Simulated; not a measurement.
Given this structure:

```
Zn Se
1.0
     3.89710    0.00000    0.00000
     0.00000    3.89710    0.00000
     0.00000    0.00000    5.66485
Zn Se
2 2
Direct
  0.00000 0.00000 0.00000
  0.50000 0.50000 0.50000
  0.50000 0.00000 0.25000
  0.00000 0.50000 0.75000
```

> What does this file describe?

The material is ZnSe. Symmetry: I-4m2 (No. 119), body-centred tetragonal lattice. In the cell are 2 Zn, 2 Se, which makes 2 formula units. Around each Zn lie four Se in a tetrahedral arrangement at 2.41 Å. Each Se is bonded to four Zn in a tetrahedral arrangement at 2.41 Å. The bonds build a three-dimensional framework.

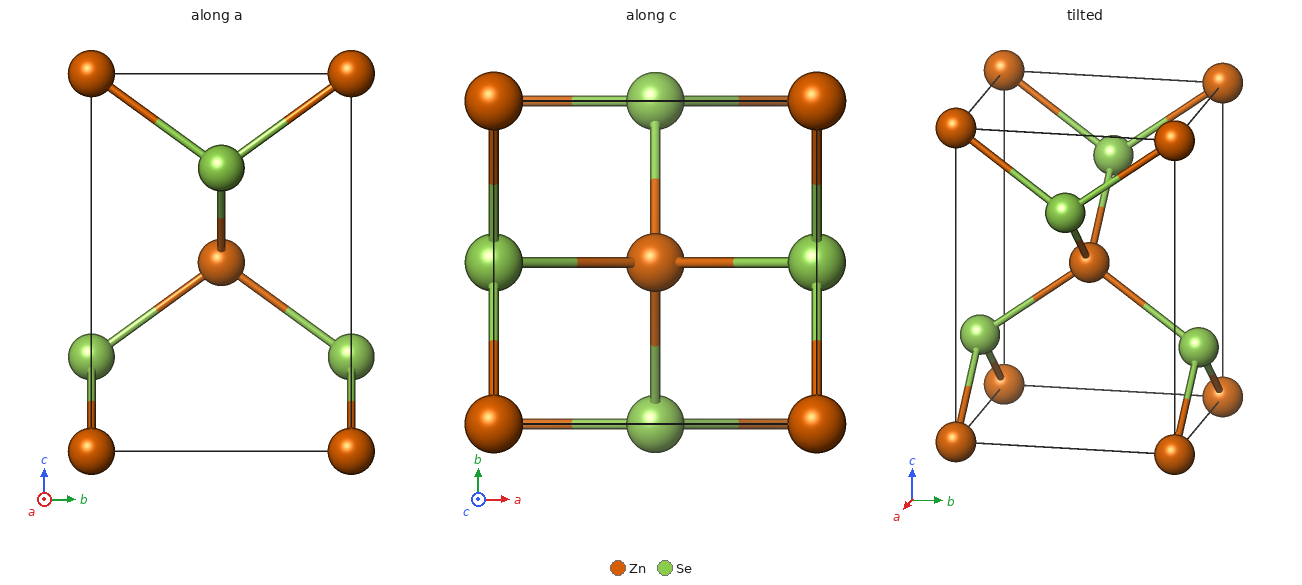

Crystal structure, ball-and-stick style, seen along the a axis, along the c axis and slightly off an axis. The edges of the conventional unit cell are marked. Colours: zinc orange, selenium green.

The cell started as a structure based on an entry of the Crystallography Open Database. The cell was then strained or its atoms displaced on purpose. It was the input of a calculation with the program.

At this level of theory the cell isn't at rest (compressed, at 6 GPa), so its distances can differ from those at equilibrium, the more so the softer the solid.

Time and hardware: the PBE single point behind this (2 atoms in its input) took 1.2 s on 4 threads of Arm Neoverse V2, with a peak memory of 0.37 GiB. Launch command: `dft run input.yaml --threads 4 --pin off --max-ram 5529MiB --backend cpu --events-out ev --progress --plain --runs-dir out`. The host was shared, so the time is rough. The program was a development build.
